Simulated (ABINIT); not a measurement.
**ZrS₂: geometry relaxation (part 4 of 4)**

The same run, continued: ZrS₂ (3 atoms in the cell); Kohn-Sham DFT of a periodic cell, r2SCAN, JTH PAW PBE v2.0, no spin polarisation (ABINIT 10.8.3); cutoff 653.07 eV, 8×8×5 k-mesh, fermi-dirac of 0.05 eV. The structure derives from a Materials Project entry.

Geometry of the input (Å; fractional positions):
```
3.6914  0.0000  0.0000
-1.8457  3.1968  0.0000
0.0000  0.0000  6.0411
Zr 0.0000  0.0000  0.0000
S  0.3333  0.6667  0.2379
S  0.6667  0.3333  0.7621
```

Output, continued:
```
--- !ResultsGS
iteration_state: {dtset: 1, itime: 8, icycle: 1, }
comment   : Summary of ground state results
lattice_vectors:
- [  6.9898439,   0.0000000,   0.0000000, ]
- [ -3.4949220,   6.0533824,   0.0000000, ]
- [  0.0000000,   0.0000000,  11.5493070, ]
lattice_lengths: [   6.98984,    6.98984,   11.54931, ]
lattice_angles: [ 90.000,  90.000, 120.000, ] # degrees, (23, 13, 12)
lattice_volume:   4.8867657E+02
convergence: {deltae: -3.424E-10, res2:  9.298E-09, residm:  2.074E-05, diffor: null, }
etotal    :  -5.05298892E+01
entropy   :   0.00000000E+00
fermie    :   2.01063469E-01
cartesian_stress_tensor: # hartree/bohr^3
- [  1.07601935E-05,   0.00000000E+00,   0.00000000E+00, ]
- [  0.00000000E+00,   1.07601934E-05,   0.00000000E+00, ]
- [  0.00000000E+00,   0.00000000E+00,   3.04772248E-06, ]
pressure_GPa:  -2.4094E-01
xred      :
- [ -2.9824E-26,   8.1795E-26,  -1.0482E-18, Zr]
- [  3.3333E-01,   6.6667E-01,   2.3447E-01,  S]
- [  6.6667E-01,   3.3333E-01,   7.6553E-01,  S]
cartesian_forces: # hartree/bohr
- [ -0.00000000E+00,  -0.00000000E+00,  -0.00000000E+00, ]
- [  2.46542406E-27,   2.13511987E-26,  -3.27732894E-04, ]
- [ -2.46542406E-27,  -2.13511987E-26,   3.27732894E-04, ]
force_length_stats: {min:   0.00000000E+00, max:   3.27732894E-04, mean:   2.18488596E-04, }
...

 Integrated electronic density in atomic spheres:
 ------------------------------------------------
 Atom  Sphere_radius  Integrated_density
    1        2.22030          8.87227700
    2        1.90380          3.60027368
    3        1.90380          3.60027368

---OUTPUT-----------------------------------------------------------------------

 Cartesian coordinates (xcart) [bohr]
 -4.94336905330145E-25  4.95139352612369E-25 -1.21058371175464E-17
 -9.34582099183993E-17  4.03558827899794E+00  2.70799457167732E+00
  3.49492196876414E+00  2.01779413949897E+00  8.84131247790851E+00
 Reduced coordinates (xred)
 -2.98244236468420E-26  8.17954852975099E-26 -1.04818731250033E-18
  3.33333333333333E-01  6.66666666666667E-01  2.34472471815911E-01
  6.66666666666667E-01  3.33333333333333E-01  7.65527528184089E-01
 Cartesian forces (fcart) [Ha/bohr]; max,rms= 3.27733E-04 1.54495E-04 (free atoms)
 -0.00000000000000E+00 -0.00000000000000E+00 -0.00000000000000E+00
  2.46542406128196E-27  2.13511986813322E-26 -3.27732894247826E-04
 -2.46542406128196E-27 -2.13511986813322E-26  3.27732894247826E-04
 Gradient of E wrt nuclear positions in reduced coordinates (gred)
  0.00000000000000E+00  0.00000000000000E+00  0.00000000000000E+00
 -1.72329294281881E-26 -1.20630505997317E-25  3.78508782591758E-03
  1.72329294281881E-26  1.20630505997317E-25 -3.78508782591758E-03
 Scale of Primitive Cell (acell) [bohr]
  6.98984393752828E+00  6.98984393762248E+00  1.15493070495858E+01
 Real space primitive translations (rprimd) [bohr]
  6.98984393752828E+00  0.00000000000000E+00  0.00000000000000E+00
 -3.49492196876414E+00  6.05338241849691E+00  0.00000000000000E+00
  0.00000000000000E+00  0.00000000000000E+00  1.15493070495858E+01
 Unitary Cell Volume (ucvol) [Bohr^3]=  4.88676571258484E+02
 Angles (23,13,12)= [degrees]
  9.00000000000000E+01  9.00000000000000E+01  1.19999999999554E+02
 Lengths [Bohr]
  6.98984393752828E+00  6.98984393762248E+00  1.15493070495858E+01
 Stress tensor in cartesian coordinates (strten) [Ha/bohr^3]
  1.07601934660039E-05  0.00000000000000E+00  0.00000000000000E+00
  0.00000000000000E+00  1.07601933859104E-05  0.00000000000000E+00
  0.00000000000000E+00  0.00000000000000E+00  3.04772248400876E-06
 Total energy (etotal) [Ha]= -5.05298891809641E+01

 Difference of energy with previous step (new-old):
           Absolute (Ha)= 3.31868E-07
           Relative     = 6.56776E-09

--- Iteration: ( 9/60) Internal Cycle: (1/1)
--------------------------------------------------------------------------------

---SELF-CONSISTENT-FIELD CONVERGENCE--------------------------------------------

--- !BeginCycle
iteration_state: {dtset: 1, itime: 9, icycle: 1, }
solver: {iscf: 17, nstep: 100, nline: 4, wfoptalg: 10, }
tolerances: {tolvrs: 1.00E-07, }
...

     iter   Etot(hartree)      deltaE(h)  residm     nres2
 ETOT  1  -50.530646794002    -5.053E+01 6.087E-02 1.636E-01
 ETOT  2  -50.529900344604     7.464E-04 4.855E-05 2.560E-02
 ETOT  3  -50.529898120802     2.224E-06 2.119E-05 2.972E-03
 ETOT  4  -50.529898878758    -7.580E-07 1.608E-05 6.612E-04
 ETOT  5  -50.529900858563    -1.980E-06 1.027E-05 6.877E-05
 ETOT  6  -50.529901339714    -4.812E-07 1.032E-05 1.290E-05
 ETOT  7  -50.529901418773    -7.906E-08 8.681E-06 5.103E-07
 ETOT  8  -50.529901421919    -3.146E-09 7.598E-06 1.352E-07
 ETOT  9  -50.529901422127    -2.073E-10 7.846E-06 5.043E-09

 At SCF step    9       nres2   =  5.04E-09 < tolvrs=  1.00E-07 =>converged.

Result for kinetic energy density :

--------------------------------------------------------------------------------
 Total kinetic energy density [Ha/Bohr^3]
)     Maximum=    1.2905E+00  at reduced coord.    0.0000    0.0000    0.0000
)     Minimum=    5.7689E-04  at reduced coord.    0.0000    0.0000    0.5000
   Integrated=    2.0914E+01
--------------------------------------------------------------------------------

 Cartesian components of stress tensor (hartree/bohr^3)
  sigma(1 1)=  1.72974495E-06  sigma(3 2)=  0.00000000E+00
  sigma(2 2)=  1.72974486E-06  sigma(3 1)=  0.00000000E+00
  sigma(3 3)= -4.48773808E-06  sigma(2 1)=  0.00000000E+00

--- !ResultsGS
iteration_state: {dtset: 1, itime: 9, icycle: 1, }
comment   : Summary of ground state results
lattice_vectors:
- [  6.9823512,   0.0000000,   0.0000000, ]
- [ -3.4911756,   6.0468935,   0.0000000, ]
- [  0.0000000,   0.0000000,  11.4948615, ]
lattice_lengths: [   6.98235,    6.98235,   11.49486, ]
lattice_angles: [ 90.000,  90.000, 120.000, ] # degrees, (23, 13, 12)
lattice_volume:   4.8533069E+02
convergence: {deltae: -2.073E-10, res2:  5.043E-09, residm:  7.846E-06, diffor: null, }
etotal    :  -5.05299014E+01
entropy   :   0.00000000E+00
fermie    :   2.04046367E-01
cartesian_stress_tensor: # hartree/bohr^3
- [  1.72974495E-06,   0.00000000E+00,   0.00000000E+00, ]
- [  0.00000000E+00,   1.72974486E-06,   0.00000000E+00, ]
- [  0.00000000E+00,   0.00000000E+00,  -4.48773808E-06, ]
pressure_GPa:   1.0084E-02
xred      :
- [ -2.9124E-26,   3.1195E-26,  -5.6691E-19, Zr]
- [  3.3333E-01,   6.6667E-01,   2.3552E-01,  S]
- [  6.6667E-01,   3.3333E-01,   7.6448E-01,  S]
cartesian_forces: # hartree/bohr
- [ -0.00000000E+00,  -0.00000000E+00,  -0.00000000E+00, ]
- [ -0.00000000E+00,   5.69976282E-27,   1.16662953E-04, ]
- [ -0.00000000E+00,  -5.69976282E-27,  -1.16662953E-04, ]
force_length_stats: {min:   0.00000000E+00, max:   1.16662953E-04, mean:   7.77753020E-05, }
...

 Integrated electronic density in atomic spheres:
 ------------------------------------------------
 Atom  Sphere_radius  Integrated_density
    1        2.22030          8.88308990
    2        1.90380          3.59972759
    3        1.90380          3.59972759

---OUTPUT-----------------------------------------------------------------------

 Cartesian coordinates (xcart) [bohr]
 -3.12264391739570E-25  1.88633412860553E-25 -6.51650668301220E-18
  9.42056728564487E-16  4.03126234274022E+00  2.70725871256460E+00
  3.49117559806987E+00  2.01563117137011E+00  8.78760274784839E+00
 Reduced coordinates (xred)
 -2.91244072857229E-26  3.11950942116609E-26 -5.66906065414909E-19
  3.33333333333333E-01  6.66666666666667E-01  2.35519037953445E-01
  6.66666666666667E-01  3.33333333333333E-01  7.64480962046555E-01
 Cartesian forces (fcart) [Ha/bohr]; max,rms= 1.16663E-04 5.49954E-05 (free atoms)
 -0.00000000000000E+00 -0.00000000000000E+00 -0.00000000000000E+00
 -0.00000000000000E+00  5.69976282465544E-27  1.16662953019523E-04
 -0.00000000000000E+00 -5.69976282465544E-27 -1.16662953019523E-04
 Gradient of E wrt nuclear positions in reduced coordinates (gred)
  0.00000000000000E+00  0.00000000000000E+00  0.00000000000000E+00
 -0.00000000000000E+00 -3.44658588563762E-26 -1.34102448252209E-03
  0.00000000000000E+00  3.44658588563762E-26  1.34102448252209E-03
 Scale of Primitive Cell (acell) [bohr]
  6.98235119613974E+00  6.98235119623384E+00  1.14948614604130E+01
 Real space primitive translations (rprimd) [bohr]
  6.98235119613974E+00  0.00000000000000E+00  0.00000000000000E+00
 -3.49117559806987E+00  6.04689351411033E+00  0.00000000000000E+00
  0.00000000000000E+00  0.00000000000000E+00  1.14948614604130E+01
 Unitary Cell Volume (ucvol) [Bohr^3]=  4.85330685828835E+02
 Angles (23,13,12)= [degrees]
  9.00000000000000E+01  9.00000000000000E+01  1.19999999999554E+02
 Lengths [Bohr]
  6.98235119613974E+00  6.98235119623384E+00  1.14948614604130E+01
 Stress tensor in cartesian coordinates (strten) [Ha/bohr^3]
  1.72974494547446E-06  0.00000000000000E+00  0.00000000000000E+00
  0.00000000000000E+00  1.72974486460252E-06  0.00000000000000E+00
  0.00000000000000E+00  0.00000000000000E+00 -4.48773807762079E-06
 Total energy (etotal) [Ha]= -5.05299014221267E+01

 Difference of energy with previous step (new-old):
           Absolute (Ha)=-1.22412E-05
           Relative     =-2.42256E-07

 At Broyd/MD step   9, gradients are converged :
  max grad (force/stress) = 4.4877E-04 < tolmxf= 5.0000E-04 ha/bohr (free atoms)

================================================================================

 ----iterations are completed or convergence reached----

 Mean square residual over all n,k,spin=   21.805E-09; max=  78.461E-07
 reduced coordinates (array xred) for    3 atoms
      -0.000000000000      0.000000000000     -0.000000000000
       0.333333333333      0.666666666667      0.235519037953
       0.666666666667      0.333333333333      0.764480962047
 rms dE/dt=  6.3217E-04; max dE/dt=  1.3410E-03; dE/dt below (all hartree)
    1       0.000000000000      0.000000000000      0.000000000000
    2       0.000000000000     -0.000000000000     -0.001341024483
    3       0.000000000000      0.000000000000      0.001341024483

 cartesian coordinates (angstrom) at end:
    1     -0.00000000000000     0.00000000000000    -0.00000000000000
    2      0.00000000000000     2.13325216150234     1.43261961373588
    3      1.84745056450590     1.06662608075117     4.65019910947520

 cartesian forces (hartree/bohr) at end:
    1     -0.00000000000000    -0.00000000000000    -0.00000000000000
    2     -0.00000000000000     0.00000000000000     0.00011666295302
    3     -0.00000000000000    -0.00000000000000    -0.00011666295302
 frms,max,avg= 5.4995443E-05 1.1666295E-04   0.000E+00  0.000E+00  0.000E+00 h/b

 cartesian forces (eV/Angstrom) at end:
    1     -0.00000000000000    -0.00000000000000    -0.00000000000000
    2     -0.00000000000000     0.00000000000000     0.00599905024623
    3     -0.00000000000000    -0.00000000000000    -0.00599905024623
 frms,max,avg= 2.8279794E-03 5.9990502E-03   0.000E+00  0.000E+00  0.000E+00 e/A
 length scales=  6.982351196140  6.982351196234 11.494861460413 bohr
              =  3.694901129012  3.694901129062  6.082818723211 angstroms
 Fermi (or HOMO) energy (hartree) =   0.20405   Average Vxc (hartree)=  -0.36634
 Eigenvalues (hartree) for nkpt=  40  k points:
 kpt#   1, nband= 16, wtk=  0.00313, kpt=  0.0000  0.0000  0.0000 (reduced coord)
  -1.68348   -0.85061   -0.84513   -0.84513   -0.30285   -0.24997    0.02311    0.07268
   0.07268    0.17481    0.17481    0.17614    0.24900    0.24900    0.28276    0.37624
      occupation numbers for kpt#   1
   2.00000    2.00000    2.00000    2.00000    2.00000    2.00000    2.00000    2.00000
   2.00000    2.00000    2.00000    2.00000    0.00000    0.00000    0.00000    0.00000
 prteigrs : prtvol=0 or 1, do not print more k-points.

--- !EnergyTerms
iteration_state     : {dtset: 1, itime: 9, icycle: 1, }
comment             : Components of total free energy in Hartree
kinetic             :  2.09141037105677E+01
hartree             :  1.86620320307374E+01
xc                  : -1.37673548190475E+01
Ewald energy        : -4.61412474760541E+01
psp_core            :  1.09133355404099E+00
local_psp           : -6.36977216389377E+01
PAW spherical_terms :  3.24089258740672E+01
internal            : -5.05299287646260E+01
'-kT*entropy'       : -2.50950212072406E-09
total_energy        : -5.05299287671356E+01
total_energy_eV     : -1.37498940866443E+03
...

--- !EnergyTermsDC
iteration_state     : {dtset: 1, itime: 9, icycle: 1, }
comment             : '"Double-counting" decomposition of free energy'
band_energy         : -8.39426584148531E+00
Ewald energy        : -4.61412474760541E+01
psp_core            :  1.09133355404099E+00
xc_dc               : -1.64214173568175E+01
PAW spherical_terms :  1.93356957006986E+01
internal            : -5.05299014196172E+01
'-kT*entropy'       : -2.50950212072406E-09
total_energy_dc     : -5.05299014221267E+01
total_energy_dc_eV  : -1.37498866456884E+03
...

--- !EnergyTermsWithPAWCore
iteration_state     : {dtset: 1, itime: 9, icycle: 1, }
comment             : 'Components of total free energy, including PAW core contributions'
Total energy        : -4.39807750643917E+03
Total energy DC     : -4.39807747909416E+03
Total energy (eV)   : -1.19677785767477E+05
Total energy DC (eV): -1.19677785023381E+05
...

 rms coord change=  1.1271E-03   atom, delta coord (reduced):
     1       -0.000000000000      0.000000000000     -0.000000000000
     2        0.000000000000      0.000000000000     -0.002390932047
     3        0.000000000000      0.000000000000      0.002390932047

 Cartesian components of stress tensor (hartree/bohr^3)
  sigma(1 1)=  1.72974495E-06  sigma(3 2)=  0.00000000E+00
  sigma(2 2)=  1.72974486E-06  sigma(3 1)=  0.00000000E+00
  sigma(3 3)= -4.48773808E-06  sigma(2 1)=  0.00000000E+00

-Cartesian components of stress tensor (GPa)         [Pressure=  1.0084E-02 GPa]
- sigma(1 1)=  5.08908533E-02  sigma(3 2)=  0.00000000E+00
- sigma(2 2)=  5.08908509E-02  sigma(3 1)=  0.00000000E+00
- sigma(3 3)= -1.32033813E-01  sigma(2 1)=  0.00000000E+00

== END DATASET(S) ==============================================================
================================================================================

 -outvars: echo values of variables after computation  --------
            acell      6.9823511961E+00  6.9823511962E+00  1.1494861460E+01 Bohr
           etotal     -5.0529901422E+01
            fcart     -0.0000000000E+00 -0.0000000000E+00 -0.0000000000E+00
                      -0.0000000000E+00  5.6997628247E-27  1.1666295302E-04
                      -0.0000000000E+00 -5.6997628247E-27 -1.1666295302E-04
            rprim      1.0000000000E+00  0.0000000000E+00  0.0000000000E+00
                      -4.9999999999E-01  8.6602540379E-01  0.0000000000E+00
                       0.0000000000E+00  0.0000000000E+00  1.0000000000E+00
           strten      1.7297449455E-06  1.7297448646E-06 -4.4877380776E-06
                       0.0000000000E+00  0.0000000000E+00  0.0000000000E+00
           xangst     -1.6524319977E-25  9.9820503233E-26 -3.4483868290E-18
                       4.9851495180E-16  2.1332521615E+00  1.4326196137E+00
                       1.8474505645E+00  1.0666260808E+00  4.6501991095E+00
             xred     -2.9124407286E-26  3.1195094212E-26 -5.6690606541E-19
                       3.3333333333E-01  6.6666666667E-01  2.3551903795E-01
                       6.6666666667E-01  3.3333333333E-01  7.6448096205E-01
 Calculation completed.
```

Trajectory as extended XYZ (Å, eV, eV/Å), 9 frames, from step=0 to step=8:
```
3
Lattice="3.6914 0.0000 0.0000 -1.8457 3.1968 0.0000 0.0000 0.0000 6.0411" Properties=species:S:1:pos:R:3:forces:R:3 step=0 energy=-1374.98787
Zr    0.0000    0.0000    0.0000    0.0000   0.0000   0.0000
S     0.0000    2.1312    1.4372    0.0000   0.0000  -0.0441
S     1.8457    1.0656    4.6038    0.0000   0.0000   0.0441
3
Lattice="3.6913 0.0000 0.0000 -1.8456 3.1968 0.0000 0.0000 0.0000 6.0412" Properties=species:S:1:pos:R:3:forces:R:3 step=1 energy=-1374.98791
Zr    0.0000    0.0000    0.0000    0.0000   0.0000   0.0000
S     0.0000    2.1312    1.4368    0.0000   0.0000  -0.0389
S     1.8456    1.0656    4.6044    0.0000   0.0000   0.0389
3
Lattice="3.6910 0.0000 0.0000 -1.8455 3.1965 0.0000 0.0000 0.0000 6.0439" Properties=species:S:1:pos:R:3:forces:R:3 step=2 energy=-1374.98807
Zr    0.0000    0.0000    0.0000    0.0000   0.0000   0.0000
S     0.0000    2.1310    1.4336    0.0000   0.0000   0.0036
S     1.8455    1.0655    4.6104    0.0000   0.0000  -0.0036
3
Lattice="3.6914 0.0000 0.0000 -1.8457 3.1968 0.0000 0.0000 0.0000 6.0459" Properties=species:S:1:pos:R:3:forces:R:3 step=3 energy=-1374.98812
Zr    0.0000    0.0000    0.0000    0.0000   0.0000   0.0000
S     0.0000    2.1312    1.4332    0.0000   0.0000   0.0064
S     1.8457    1.0656    4.6127    0.0000   0.0000  -0.0064
3
Lattice="3.7577 0.0000 0.0000 -1.8788 3.2543 0.0000 0.0000 0.0000 6.3745" Properties=species:S:1:pos:R:3:forces:R:3 step=4 energy=-1374.95343
Zr    0.0000    0.0000    0.0000    0.0000   0.0000   0.0000
S     0.0000    2.1695    1.3785    0.0000   0.0000   0.2925
S     1.8788    1.0848    4.9960    0.0000   0.0000  -0.2925
3
Lattice="3.6948 0.0000 0.0000 -1.8474 3.1998 0.0000 0.0000 0.0000 6.0620" Properties=species:S:1:pos:R:3:forces:R:3 step=5 energy=-1374.98835
Zr    0.0000    0.0000    0.0000    0.0000   0.0000   0.0000
S     0.0000    2.1332    1.4329    0.0000   0.0000  -0.0015
S     1.8474    1.0666    4.6292    0.0000   0.0000   0.0015
3
Lattice="3.6951 0.0000 0.0000 -1.8476 3.2001 0.0000 0.0000 0.0000 6.0648" Properties=species:S:1:pos:R:3:forces:R:3 step=6 energy=-1374.98834
Zr    0.0000    0.0000    0.0000    0.0000   0.0000   0.0000
S     0.0000    2.1334    1.4330    0.0000   0.0000  -0.0031
S     1.8476    1.0667    4.6318    0.0000   0.0000   0.0031
3
Lattice="3.6989 0.0000 0.0000 -1.8494 3.2033 0.0000 0.0000 0.0000 6.1116" Properties=species:S:1:pos:R:3:forces:R:3 step=7 energy=-1374.98833
Zr    0.0000    0.0000    0.0000    0.0000   0.0000   0.0000
S     0.0000    2.1355    1.4330    0.0000   0.0000  -0.0169
S     1.8494    1.0678    4.6786    0.0000   0.0000   0.0169
3
Lattice="3.6949 0.0000 0.0000 -1.8475 3.1999 0.0000 0.0000 0.0000 6.0828" Properties=species:S:1:pos:R:3:forces:R:3 step=8 energy=-1374.98867
Zr    0.0000    0.0000    0.0000    0.0000   0.0000   0.0000
S     0.0000    2.1333    1.4326    0.0000   0.0000   0.0060
S     1.8475    1.0666    4.6502    0.0000   0.0000  -0.0060
```

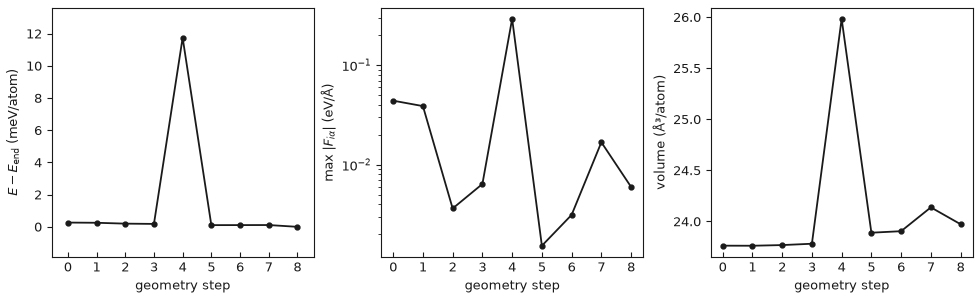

Figure 1. Progress of the relaxation, step by step (steps are counted from 0).

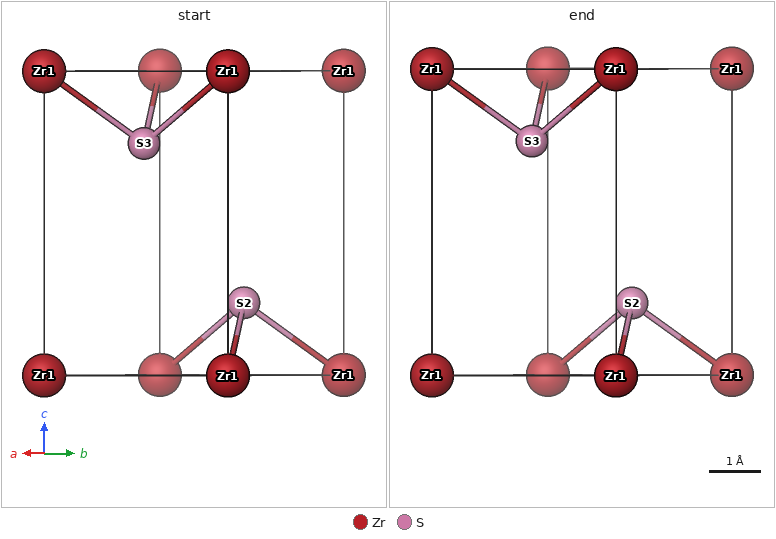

Figure 2. Before (left) and after (right) the relaxation, at one scale (ball-and-stick view of the cell of the calculation, seen at an oblique angle). The largest moves relative to the cell, 0.015 Å, are those of S2 and S3. Zr stays in place. The drawn cell changes as follows: a = b 3.691 → 3.695 Å (+0.1 %), c 6.041 → 6.083 Å (+0.7 %); the volume changes by +0.9 %. The space group stays P-3m1 (No. 164). After 8 geometry steps the energy has fallen by 0.3 meV per atom. Largest force component: 0.044 eV/Å at the start, 0.006 eV/Å at the end. (Atoms are counted from 1 in the order of the input.)

Summary:

| quantity | value |
| --- | --- |
| outcome | converged |
| space group (tolerance 0.01 Å) | P-3m1 (164) |
| electrons treated | 24 |
| free energy | −1374.9887 eV |
| Fermi energy | 5.552 eV |
| gap on the k-point mesh | 1.39 eV |
| pressure | 0.01 GPa |
| final volume | 71.92 Å³ |
| largest force (length of the vector) at the end | 0.006 eV/Å |
| final cell | a = 3.695 Å, b = 3.695 Å, c = 6.083 Å, α = 90.00°, β = 90.00°, γ = 120.00° |
| wall time | 7.3 min (CPU time 29 min) |
| peak memory | 0.8 GiB |

Hardware: 4 MPI ranks of Intel Xeon Platinum 8488C (Sapphire Rapids). The host was shared with other jobs.
